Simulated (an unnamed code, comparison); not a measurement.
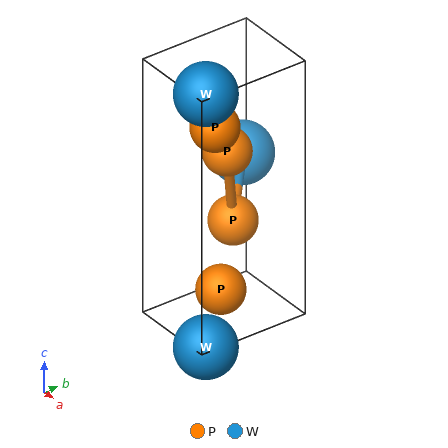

System: WP₂ (beta-WP2, orthorhombic), space group Cmc2_1 (No. 36). The picture shows the cell.

The given structure:
```
CELL_PARAMETERS angstrom
1.58245 -5.57995 0.00000
1.58245 5.57995 0.00000
0.00000 0.00000 4.97320
ATOMIC_POSITIONS crystal
P 0.57010 0.42990 0.11670
P 0.42990 0.57010 0.61670
P 0.70200 0.29800 0.80030
P 0.29800 0.70200 0.30030
W 0.90686 0.09314 0.00000
W 0.09314 0.90686 0.50000
```

Method: density functional and related methods for the ideal system with static nuclei, beside a published experiment (unnamed code).

- method: PBEsol
- wave cutoff: 420 eV
- k mesh: 12x12x8

The measurement: Raman spectroscopy, 532 nm backscattering; bulk crystal.

Where a cell is printed it is the start; the values come from the cell relaxed at the level named.

Predict the comparison of calculated and measured values of the phonon frequency. The cases: A1 no.1; A1 no.2; A2 no.2.

The mean deviation, computed less measured, is −6.2 cm⁻¹ and the mean absolute deviation 6.2 cm⁻¹; every computed value is too low. The values, computed (measured): A1 no.1 174.3 (180.7); A1 no.2 282.1 (288.7); A2 no.2 255.8 (261.3).

| value | computed phonon frequency (cm⁻¹) | measured |
| --- | --- | --- |
| A1 no.1 | 174.3 | 180.7 |
| A1 no.2 | 282.1 | 288.7 |
| A2 no.2 | 255.8 | 261.3 |

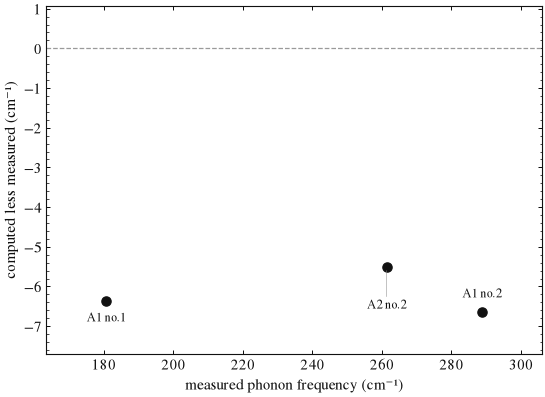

The deviations are plotted against the measured values.

Note: about the measurement of A1 no.1: temperature of the quoted energy not stated; spectra span 10-300 K, and this mode shifts most with temperature; same zone-centre mode, lowest of A1 symmetry; 22.4 meV is about 181 cm⁻¹, measured at finite temperature against harmonic; about the measurement of A1 no.2: temperature of the quoted energy not stated; spectra span 10-300 K; same zone-centre mode, second of A1 symmetry; 35.8 meV is about 289 cm⁻¹, measured at finite temperature against harmonic; about the measurement of A2 no.2: temperature of the quoted energy not stated; spectra span 10-300 K; same zone-centre mode, second of A2 symmetry; 32.4 meV is about 261 cm⁻¹, measured at finite temperature against harmonic.

Notes kept with the whole set of runs made for this paper; some concern runs or levels that aren't shown here:
- Cells, moduli and phonons were computed without spin-orbit coupling.
- The crystal is metallic or has a gap under 0.25 eV in these runs, so it is treated with smearing and without the long-range dipole term; phonons and elastic constants depend on mesh and smearing, which were not converged separately.
- No plain PBE (with or without D3, U or spin-orbit coupling) level is shown for this crystal: those runs are withheld from this collection, and values built on them are left out with them.

Run times: 4 of the runs behind this (unnamed code) took 51 s to 5 min of wall time each, on 4 threads of Intel Xeon Platinum 8488C (Sapphire Rapids) or Intel Xeon at 2.5 GHz (Skylake/Cascade Lake), where recorded. For example: PBEsol cell relaxation (6 atoms), 2 min; PBEsol phonon run, 5 min. Launch command: `dft run input.yaml --threads 4 --pin off --max-ram 10240MiB --backend cpu --events-out ev --progress --plain --runs-dir out`. This isn't a like-for-like benchmark. Some hosts were shared, and the unnamed code was a development build.
